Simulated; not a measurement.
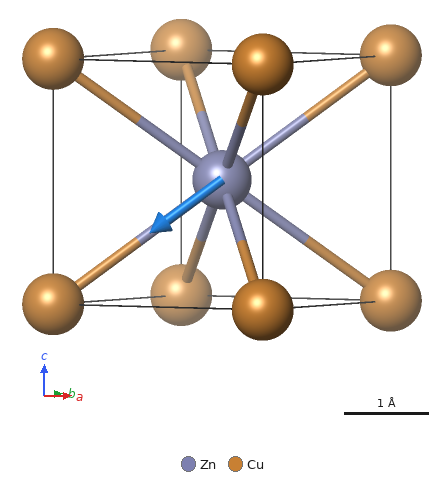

A crystal of ZnCu (Pm-3m): the whole Zn sublattice is shifted rigidly, towards the nearest copy of atom 2 (Cu) at 2.550 Å, all else fixed. The picture shows the reference cell. The blue arrows give the direction of positive displacement. The picture is a ball-and-stick view of the cell of the calculation, seen from a free direction.

Theory: DFT PBE, scalar-relativistic, plane waves, PAW. Set-up: plane-wave cutoff 420 eV; k-point mesh 16 × 16 × 16; occupations gaussian; smearing width 0.15 eV; no spin polarisation. Energies (free energies at the smearing named) are counted from the cell as listed in its source, which wasn't relaxed.

Input file:
```yaml
crystal:
  lattice:
    - [2.945, 0.0, 0.0]
    - [0.0, 2.945, 0.0]
    - [0.0, 0.0, 2.945]
  atoms:
    - { symbol: Zn, position: [0.5, 0.5, 0.5] }
    - { symbol: Cu, position: [0.0, 0.0, 0.0] }
basis:
  ecutwfc: 420
kpoints:
  mp_grid: { grid: [16, 16, 16] }
hamiltonian:
  xc: pbe
scf:
  occupations: { method: gaussian, width: 0.15 }
output:
  forces: true
  stress: true
  eigenvalues: true
```

Launched with:
```bash
dft run input.yaml --threads 1 --pin off --max-ram 2560MiB --backend cpu --events-out ev --progress --plain --runs-dir out
```

Q: Give the energy at each point (the displacement: −0.1000, −0.0750, −0.0500, −0.0250, 0.0000, 0.0125, 0.0250, 0.0375, 0.0500, 0.0625, 0.0750, 0.0875, 0.1000 Å).

A:
```
displacement (Å)  E − E(ref) (meV/cell)
         −0.1000                   24.4
         −0.0750                   13.6
         −0.0500                    6.0
         −0.0250                    1.5
          0.0000                    0.0
          0.0125                    0.4
          0.0250                    1.5
          0.0375                    3.4
          0.0500                    6.0
          0.0625                    9.4
          0.0750                   13.6
          0.0875                   18.6
          0.1000                   24.4
```

Points that are alike by symmetry were computed once.

The lowest computed point lies at the displacement 0.00 Å (0.0 meV/cell). At the ends of the scan the energy is 24.4 meV/cell (−0.10 Å) and 24.4 meV/cell (0.10 Å). A fit over the points gives a curvature at zero of about 4.8 eV/Å² per cell. The well is symmetric. At the highest point the shortest interatomic distance is 2.45 Å, against 2.55 Å in the reference. The distortion takes the space group from Pm-3m to R3m.

As a plot (hollow markers are points alike by symmetry):

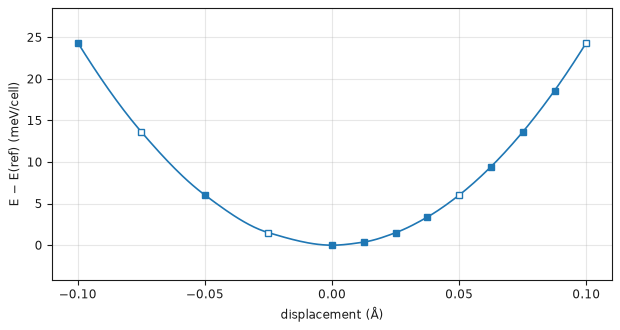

Time and hardware: 9 of the runs behind this (PBE single point; inputs of 2 atoms) took 5 to 23 s of wall time each (median 21 s), on one thread of Arm Neoverse V1. The hosts were shared, so the times are rough. The program was a development build.
